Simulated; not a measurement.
HfC: geometry relaxation (part 2 of 2)

The same run, continued: HfC (P6₃mc, 4 atoms in the cell); DFT r2SCAN, scalar-relativistic, plane waves, PAW, no spin polarisation; cutoff 500 eV, 12×12×10 k-mesh, Gaussian smearing of 0.1 eV. The structure was made by swapping elements on the sites of another compound; it need not be a known phase. It belongs to a series of runs on one base structure; here: Si -> Hf on all its sites, cell and atoms relaxed.

Geometry of the input (Å; fractional positions):
```
3.8323  0.0000  0.0000
-1.9161  3.3188  0.0000
0.0000  0.0000  4.6499
Hf 0.3333  0.6667  0.4460
Hf 0.6667  0.3333  0.9460
C  0.3333  0.6667  0.9290
C  0.6667  0.3333  0.4290
```

Output, continued
```
SCF iter   1: F=—  HF=-31972.783952 eV  |F-HF|=—  |Δ(HF+E_count)|=         —  Δρ=1.61e-3  dr2=1.25e-3  dr2_τ=7.16e-3  ethr=2.01e-6  ⟨swp⟩=2.0  Hψ=17059  notcnv=0
preconditioner: auto → Resta (q_TF=auto, 2.735 Å⁻¹)  ε∞=5.1  [insulator: Δε(μ)=0.098 eV  Ē_g=17.774 eV  σ=0.100 eV  W_gap=0.51  n_scr=22 (ndim 8)  ℏωp=36.2 eV  f_vac=0.041  D(μ)=0.20/eV (n_scr^D=0)  ε∞_Penn≈5.1]
SCF iter   2: F=—  HF=-31972.787022 eV  |F-HF|=—  |Δ(HF+E_count)|=   3.07e-3  Δρ=8.89e-4  dr2=3.94e-4  dr2_τ=8.54e-6  ethr=2.01e-6  ⟨swp⟩=2.0  Hψ=7512  notcnv=0
preconditioner: auto → Kerker (q_TF=auto, 2.735 Å⁻¹)  [metal: Δε(μ)=0.092 eV  Ē_g=17.774 eV  σ=0.100 eV  W_gap=0.48  n_scr=22 (ndim 8)  ℏωp=36.2 eV  f_vac=0.041  D(μ)=0.20/eV (n_scr^D=0)]
SCF iter   3: F=—  HF=-31972.786924 eV  |F-HF|=—  |Δ(HF+E_count)|=   9.80e-5  Δρ=1.58e-4  dr2=1.21e-5  dr2_τ=2.43e-6  ethr=6.57e-7  ⟨swp⟩=2.0  Hψ=5261  notcnv=0
SCF iter   4: F=—  HF=-31972.786929 eV  |F-HF|=—  |Δ(HF+E_count)|=   4.61e-6  Δρ=7.99e-5  dr2=2.31e-6  dr2_τ=1.30e-7  ethr=2.01e-8  ⟨swp⟩=2.0  Hψ=6611  notcnv=0
SCF iter   5: F=—  HF=-31972.786930 eV  |F-HF|=—  |Δ(HF+E_count)|=   1.59e-6  Δρ=3.77e-5  dr2=6.68e-7  dr2_τ=5.67e-8  ethr=3.86e-9  ⟨swp⟩=2.0  Hψ=7523  notcnv=0
SCF iter   6: F=-31972.786930 eV  HF=-31972.786930 eV  |F-HF|=2.00e-8  |Δ(HF+E_count)|=   2.62e-7  Δρ=9.55e-6  dr2=5.43e-8  dr2_τ=5.58e-9  ethr=6.67e-10  ⟨swp⟩=9.3  Hψ=35463  notcnv=0
SCF 6 converged in 6 iterations: F = -31972.786930 eV  dr2 = 5.43e-8
relax step   6: F+E_penalty+E_count = -31972.78693008 eV  Δ(F+E_penalty+E_count) = -1.011e-3 eV  max|allowed force component| = 2.428e-3 eV/Å  Δτ_max = 0.0060 Å  P = +0.007 GPa  Ω = 59.086 Å³  energy of the carried Pulay correction = +7.345e-6 eV  (6 SCF iters, dr2 threshold 4.00e-7 eV, accepted)
Initial wavefunctions: pseudopotential atomic-orbital guess (no wavefunctions were taken with the density)
iter 1 solved again at ethr=5.74e-8 eV; its pass at ethr=3.10e-3 eV (dr2=3.44e-5 eV) is discarded
SCF iter   1: F=—  HF=-31972.786920 eV  |F-HF|=—  |Δ(HF+E_count)|=         —  Δρ=1.08e-5  dr2=5.67e-8  dr2_τ=1.33e-8  ethr=5.74e-8  ⟨swp⟩=3.4  Hψ=25039  notcnv=0
preconditioner: auto → Kerker (q_TF=auto, 2.735 Å⁻¹)  [metal: Δε(μ)=0.090 eV  Ē_g=17.775 eV  σ=0.100 eV  W_gap=0.47  n_scr=22 (ndim 8)  ℏωp=36.2 eV  f_vac=0.041  D(μ)=0.20/eV (n_scr^D=0)]
SCF iter   2: F=—  HF=-31972.786924 eV  |F-HF|=—  |Δ(HF+E_count)|=   3.34e-6  Δρ=7.10e-6  dr2=3.10e-8  dr2_τ=1.38e-9  ethr=9.45e-11  ⟨swp⟩=2.1  Hψ=7561  notcnv=0
SCF iter   3: F=—  HF=-31972.786924 eV  |F-HF|=—  |Δ(HF+E_count)|=   1.73e-8  Δρ=4.58e-6  dr2=1.54e-8  dr2_τ=3.33e-10  ethr=5.17e-11  ⟨swp⟩=2.8  Hψ=6786  notcnv=0
SCF iter   4: F=—  HF=-31972.786924 eV  |F-HF|=—  |Δ(HF+E_count)|=   1.03e-8  Δρ=1.13e-6  dr2=7.27e-10  dr2_τ=8.34e-11  ethr=2.57e-11  ⟨swp⟩=2.0  Hψ=5533  notcnv=0
SCF iter   5: F=-31972.786924 eV  HF=-31972.786924 eV  |F-HF|=2.18e-11  |Δ(HF+E_count)|=  2.44e-10  Δρ=3.51e-7  dr2=7.14e-11  dr2_τ=1.19e-11  ethr=1.00e-12  ⟨swp⟩=5.1  Hψ=21529  notcnv=0
SCF 7 converged in 5 iterations: F = -31972.786924 eV  dr2 = 7.14e-11
relax step   7: F+E_penalty+E_count = -31972.78692376 eV  Δ(F+E_penalty+E_count) = +6.314e-6 eV  max|allowed force component| = 2.463e-3 eV/Å  Δτ_max = 0.0000 Å  P = +0.007 GPa  Ω = 59.086 Å³  stress off target by 1.52e-2 GPa  SCF on the basis re-selected at this cell (its energy is not comparable with the rows above)  (5 SCF iters)
```

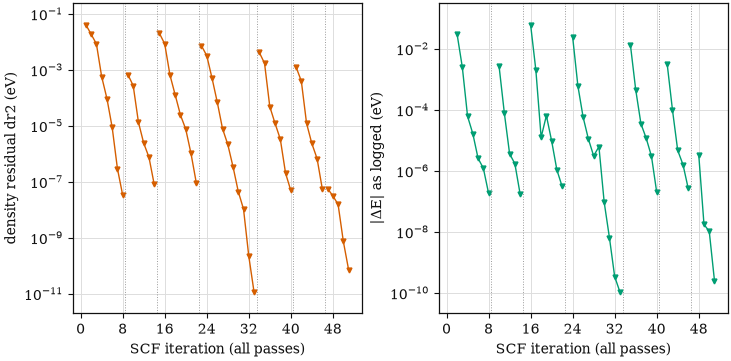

Fig. 1: Convergence of the self-consistent field: density residual dr2 and size of the energy change against the SCF iteration. The dotted lines part the SCF passes of the relaxation: geometry steps, rejected trials and re-solves on a re-selected basis. The 7 passes take 5 to 11 iterations each, 51 in all.

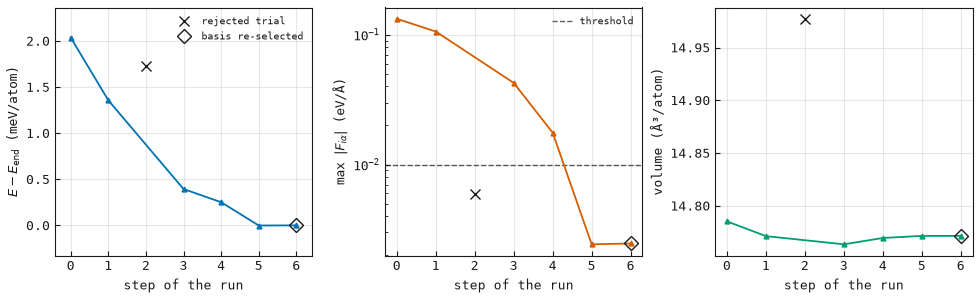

Fig. 2: Progress of the relaxation, step by step (the first geometry is step 0 here and step 1 in the log).

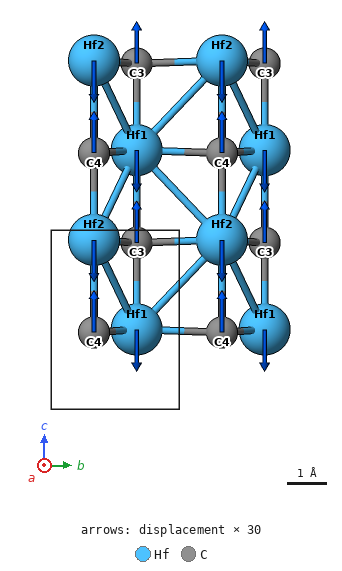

Fig. 3: The starting structure with the displacements (without the part carried along by the change of the cell) as blue arrows, magnified 30 times (ball-and-stick view of the cell of the calculation, repeated 1 × 2 × 2, along the a axis). Over 5 geometry steps the energy falls by 2.0 meV per atom. Largest force component: 0.13 eV/Å at the start, 0.0025 eV/Å at the end. The pressure goes from 0.01 to 0.01 GPa. The line search rejected the trial step at point 2 (counted from 0) and went back. The largest moves relative to the cell, 0.037 Å, are those of Hf1, Hf2, C3 and C4. Largest moves by element: C 0.037 Å, Hf 0.037 Å. The volume changes by −0.1 %, with a = b 3.832 → 3.840 Å (+0.2 %), c 4.650 → 4.628 Å (−0.5 %). Among the contacts that change: Hf1–C3 2.404 → 2.318 Å, Hf1–Hf2 3.209 → 3.204 Å. The space group (tolerance 0.01 Å) goes from P6_3mc (No. 186) to P6_3/mmc (No. 194). A last SCF at the same geometry on a re-selected plane-wave basis shifts the energy by +0.0 meV per atom. (Atoms are counted from 1 in the order of the input.)

```
basis re-selected at this cell: Δ(F+E_penalty+E_count) = +6.314e-6 eV, ΔP = -0.000 GPa vs the last step (what re-selecting the basis moved, of the pressure what is left beyond the Pulay correction that the steps carried, after the strain that the cell walked since its last selection, with what the two solves' SCF thresholds leave and, on support functions, any second-order correction that the steps lacked; it is no measure of the basis error at this ecutwfc). This SCF's stress stands 1.52e-2 GPa from its target on what of the cell is left free (relax.cell.stress_tol is 1.00e-1 GPa) and its largest allowed force component is 2.46e-3 eV/Å (relax.f_tol is 1.00e-2 eV/Å): within both
SCF converged after 5 iterations
Free energy (F): -31972.786924 eV
Harris-Foulkes:  -31972.786924 eV  (|F-HF|=2.18e-11)
Internal energy: -31972.785913 eV  (E = F + TS)
E sigma→0 (E₀):  -31972.786418 eV
Entropy (-TS):   -0.001011 eV (-0.253 meV/atom)
Fermi energy:    16.561411 eV
--- Per-component energies (eV) ---
  E_band       = -22.940263
  E_kinetic    = 1024.193404
  E_local      = -11341.110413  (includes V_loc(G=0)·N_el)
  E_nonlocal   = -2442.700510
  E_hartree    = 5295.852684
  E_xc         = -662.755192
  E_vxc        = -718.298302  (∫ρ·V_xc dr)
  E_paw        = -14106.161657  (= ΣΔE_a)
  E_vpaw       = 2827.933932  (= ΣTr[D̂ρ^β])
  E_aug_tail   = 0.000006  (compensation charges beyond the density's cutoff)
  E_vtau       = 35.335798  (kinetic-family band-sum trace: ∫τ·v_τ [+ j·A + Jᵃ·Aᵃ] dr)
  E_ewald      = -9740.697730
  E_core_change = 0.593496  (= ΣΔE_core)
  E_smearing   = -0.001011  (= −TS)
  E_closure    = 0.000000  (closes the sum)
  Σ components = -31972.786924   (vs F -31972.786924, Δ=0.00e0)
--- Forces (eV/Å), atoms counted from 1 ---
  atom   1  Hf     0.00000000    -0.00000000    -0.00246339
  atom   2  Hf     0.00000000     0.00000000    -0.00246339
  atom   3  C      0.00000000    -0.00000000     0.00246174
  atom   4  C     -0.00000000     0.00000000     0.00246174
  max |Σ_I F_I| component: 3.30e-6 eV/Å
--- Stress (GPa, compression-positive) ---
        0.015176       0.000000      -0.000000
        0.000000       0.015176      -0.000000
        0.000000      -0.000000      -0.010153
  P = ⅓ Tr σ = 0.0067 GPa (0.067 kbar)
--- Band table (eV; the first three rows and the last of 114) ---
  k-point 0: bands = ["-46.4258", "-46.3654", "-14.7391", "-14.5689", "-14.5689", "-14.3572", "-14.3572", "-14.1331", "4.0843", "4.9137", "5.1692", "5.1780", "5.1878", "5.1878", "5.1878", "5.1878", "5.1878", "5.2096", "5.2096", "5.2106", "5.2106", "5.2361", "5.3306", "6.1891", "13.6141", "13.6141", "13.7294", "13.7294", "14.3884", "17.8149", "18.0427", "18.0427", "19.1759", "21.7059", "21.7281", "21.7281"]
  k-point 1: bands = ["-46.4243", "-46.3669", "-14.7262", "-14.5638", "-14.5638", "-14.3624", "-14.3624", "-14.1502", "4.1534", "4.9125", "5.1720", "5.1782", "5.1852", "5.1852", "5.1857", "5.1857", "5.1875", "5.2129", "5.2129", "5.2133", "5.2133", "5.2345", "5.3463", "6.2227", "13.5587", "13.5587", "13.6839", "13.6839", "14.1794", "17.0862", "18.2327", "18.2327", "19.4058", "21.8170", "21.8170", "22.3890"]
  k-point 2: bands = ["-46.4200", "-46.3712", "-14.6883", "-14.5487", "-14.5487", "-14.3774", "-14.3774", "-14.1989", "4.3376", "4.9080", "5.1789", "5.1799", "5.1805", "5.1805", "5.1815", "5.1815", "5.1868", "5.2190", "5.2190", "5.2195", "5.2195", "5.2304", "5.4054", "6.3012", "13.4298", "13.4298", "13.5657", "13.5657", "13.6842", "15.8412", "18.7570", "18.7570", "19.7069", "22.0205", "22.0205", "23.3201"]
  k-point 113: bands = ["-46.3917", "-46.3917", "-14.7977", "-14.7977", "-14.5448", "-14.5448", "-14.2091", "-14.2091", "5.0960", "5.0960", "5.1424", "5.1424", "5.1613", "5.1613", "5.1855", "5.1855", "5.1906", "5.1906", "5.2141", "5.2141", "5.2366", "5.2366", "7.1885", "7.1885", "11.7744", "11.7744", "14.0843", "14.0843", "14.4888", "14.4888", "18.1598", "18.1598", "21.2351", "21.2351", "22.4587", "22.4587"]
--- Relaxed structure (6 steps of the walk, 5 accepted, 1 SCFs on fresh bases) ---
  F+E_penalty+E_count = -31972.78692376 eV   max|allowed force component| = 2.463e-3 eV/Å   (the final SCF, on the basis selected at the relaxed cell)
  cell:  # Å, volume = 59.0858 Å³
    - [3.839721798303088, 2.892357741836068e-11, 1.5243035894853347e-19]
    - [-1.9198608991765926, 3.325296620780881, -1.1992913181144762e-19]
    - [1.849527213480874e-19, -6.124613625100671e-20, 4.62756912787355]
  atoms:
    - { symbol: Hf, position: [0.33333333333333326, 0.6666666666666665, 0.43799588735973344] }
    - { symbol: Hf, position: [0.6666666666666666, 0.3333333333333333, 0.9379958873597333] }
    - { symbol: C, position: [0.33333333333333326, 0.6666666666666665, 0.9370041126402667] }
    - { symbol: C, position: [0.6666666666666666, 0.3333333333333333, 0.4370041126402665] }
```

Trajectory as extended XYZ (Å, eV, eV/Å), 7 frames, from step=1 to step=7
```
4
Lattice="3.8323 0.0000 0.0000 -1.9161 3.3188 0.0000 0.0000 0.0000 4.6499" Properties=species:S:1:pos:R:3:forces:R:3 step=1 energy=-31972.77878 pressure_GPa=0.01
Hf    0.0000    2.2126    2.0738    0.0000   0.0000  -0.1328
Hf    1.9161    1.1063    4.3987    0.0000   0.0000  -0.1328
C     0.0000    2.2126    4.3199    0.0000   0.0000   0.1328
C     1.9161    1.1063    1.9949    0.0000   0.0000   0.1328
4
Lattice="3.8336 0.0000 0.0000 -1.9168 3.3200 0.0000 0.0000 0.0000 4.6423" Properties=species:S:1:pos:R:3:forces:R:3 step=2 energy=-31972.78150 pressure_GPa=0.14
Hf    0.0000    2.2133    2.0647    0.0000   0.0000  -0.1060
Hf    1.9168    1.1067    4.3858    0.0000   0.0000  -0.1060
C     0.0000    2.2133    4.3184    0.0000   0.0000   0.1059
C     1.9168    1.1067    1.9973    0.0000   0.0000   0.1059
4
Lattice="3.8578 0.0000 0.0000 -1.9289 3.3409 0.0000 0.0000 0.0000 4.6482" Properties=species:S:1:pos:R:3:forces:R:3 step=3 energy=-31972.78001 pressure_GPa=-2.60 accepted=F
Hf    0.0000    2.2273    2.0408    0.0000   0.0000  -0.0059
Hf    1.9289    1.1136    4.3649    0.0000   0.0000  -0.0059
C     0.0000    2.2273    4.3505    0.0000   0.0000   0.0060
C     1.9289    1.1136    2.0264    0.0000   0.0000   0.0060
4
Lattice="3.8351 0.0000 0.0000 -1.9176 3.3213 0.0000 0.0000 0.0000 4.6362" Properties=species:S:1:pos:R:3:forces:R:3 step=4 energy=-31972.78535 pressure_GPa=0.12
Hf    0.0000    2.2142    2.0491    0.0000   0.0000  -0.0426
Hf    1.9176    1.1071    4.3671    0.0000   0.0000  -0.0426
C     0.0000    2.2142    4.3257    0.0000   0.0000   0.0426
C     1.9176    1.1071    2.0076    0.0000   0.0000   0.0426
4
Lattice="3.8449 0.0000 0.0000 -1.9224 3.3298 0.0000 0.0000 0.0000 4.6146" Properties=species:S:1:pos:R:3:forces:R:3 step=5 energy=-31972.78592 pressure_GPa=0.16
Hf    0.0000    2.2198    2.0272    0.0000   0.0000  -0.0176
Hf    1.9224    1.1099    4.3344    0.0000   0.0000  -0.0176
C     0.0000    2.2198    4.3179    0.0000   0.0000   0.0176
C     1.9224    1.1099    2.0106    0.0000   0.0000   0.0176
4
Lattice="3.8397 0.0000 0.0000 -1.9199 3.3253 0.0000 0.0000 0.0000 4.6276" Properties=species:S:1:pos:R:3:forces:R:3 step=6 energy=-31972.78693 pressure_GPa=0.01
Hf    0.0000    2.2169    2.0269    0.0000   0.0000  -0.0024
Hf    1.9199    1.1084    4.3406    0.0000   0.0000  -0.0024
C     0.0000    2.2169    4.3361    0.0000   0.0000   0.0024
C     1.9199    1.1084    2.0223    0.0000   0.0000   0.0024
4
Lattice="3.8397 0.0000 0.0000 -1.9199 3.3253 0.0000 0.0000 0.0000 4.6276" Properties=species:S:1:pos:R:3:forces:R:3 step=7 energy=-31972.78692 pressure_GPa=0.01
Hf    0.0000    2.2169    2.0269    0.0000   0.0000  -0.0025
Hf    1.9199    1.1084    4.3406    0.0000   0.0000  -0.0025
C     0.0000    2.2169    4.3361    0.0000   0.0000   0.0025
C     1.9199    1.1084    2.0223    0.0000   0.0000   0.0025
```

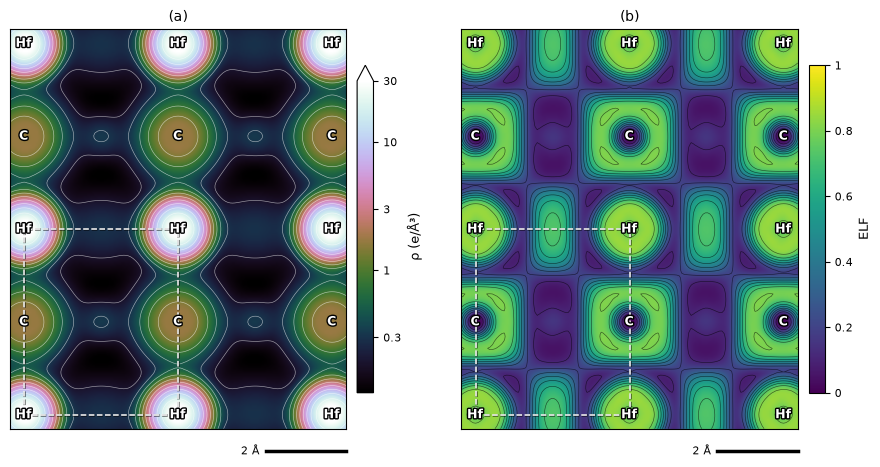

Fig. 4: (a) valence charge density (pseudo); (b) ELF on the (010) plane of the conventional cell. The section cuts through Hf and C sites. Hf–C (2.31 Å): ρ is about 0.51 e/Å³ halfway; the ELF is about 0.20 at the midpoint; no shared pair; the contact is polar. Away from the nuclei the density in this plane falls to 0.11 e/Å³ at its lowest. The strong features right at Hf lie inside the PAW spheres (semicore, d or f shells) and say nothing about bonding. The plotted fields are those of the smooth pseudo-waves, so they aren't physical inside the PAW spheres.

Key numbers

| quantity | value |
| --- | --- |
| outcome | converged |
| space group (tolerance 0.01 Å) | P6₃mc (186) → P6₃/mmc (194) |
| electrons treated | 60 |
| free energy | −31972.7869 eV |
| Fermi energy | 16.561 eV |
| gap on the k-point mesh | none (metallic) |
| pressure | 0.01 GPa |
| final volume | 59.09 Å³ |
| largest force (length of the vector) at the end | 0.002 eV/Å |
| final cell | a = 3.840 Å, b = 3.840 Å, c = 4.628 Å, α = 90.00°, β = 90.00°, γ = 120.00° |
| hardware | 1 thread of Oxide Virtual Turin-like (Zen 5), 32 GiB of memory available, shared host |
| wall time | 7 min |
| peak memory | 0.7 GiB |

Notes

Spin–orbit coupling is left out, which matters for Hf.
